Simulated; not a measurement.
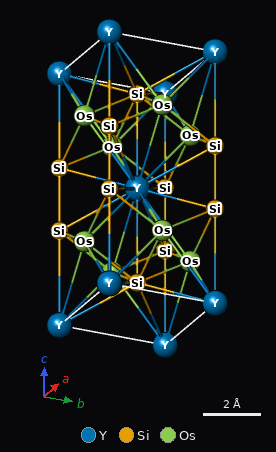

Solid YSi2Os2 (set up in I4/mmm), before the relaxation. The picture is a ball-and-stick view of the conventional cell (2 times the calculation's cell), seen from a free direction. Lengths and directions refer to the drawn axes.

These are results of DFT PBE, scalar-relativistic, plane waves, PAW, not measurements.

The input:
```yaml
crystal:
  lattice:
    - [-2.0677, 2.0677, 4.8454]
    - [2.0677, -2.0677, 4.8454]
    - [2.0677, 2.0677, -4.8454]
  atoms:
    - { symbol: "Y", position: [0.0, 0.0, 0.0] }
    - { symbol: Si, position: [0.375, 0.375, 0.0] }
    - { symbol: Si, position: [0.625, 0.625, 0.0] }
    - { symbol: Os, position: [0.75, 0.25, 0.5] }
    - { symbol: Os, position: [0.25, 0.75, 0.5] }
basis:
  ecutwfc: 420
kpoints:
  mp_grid: { grid: [12, 12, 12] }
hamiltonian:
  xc: pbe
scf:
  occupations: { method: gaussian, width: 0.1 }
output:
  forces: true
  stress: true
  eigenvalues: true
relax:
  adjacent_minimum: "off"
  f_tol: 0.005
  max_steps: 80
  cell: { stress_tol: 0.05 }
```

Command:
```bash
dft run input.yaml --threads 1 --pin off --max-ram 2560MiB --backend cpu --events-out ev --progress --plain --runs-dir out
```

Q: What does the optimiser find from here?

A: Over 4 accepted moves (5 points after the start) the energy falls by 4.1 meV per atom. The largest force component goes from 0.29 to 0.00032 eV/Å. Pressure: 2.56 GPa at the start and 0.00 GPa at the end. At 1 point the geometry stayed and the basis and grid were re-selected for the new cell (energy shift of 0.1 meV per atom at most each time). The largest moves relative to the cell, 0.029 Å, are those of Si2 and Si3. Si3 goes along +c. Y and Os stay in place. The drawn cell changes as follows: a = b 4.135 → 4.171 Å (+0.9 %), c 9.691 → 9.701 Å (+0.1 %); the volume changes by +1.8 %. Among the contacts that change: Si2–Si3 2.423 → 2.484 Å, Y1–Si2 3.165 → 3.200 Å, Y1–Si2 (another image) 3.634 → 3.609 Å, Y1–Os4 3.185 → 3.198 Å. The space group stays I4/mmm (No. 139). The run took 2.3 min on 1 thread of Arm Neoverse V1, with other jobs on the host, peak memory 0.62 GiB.

The end point in the same view:

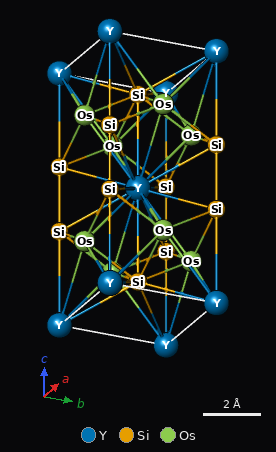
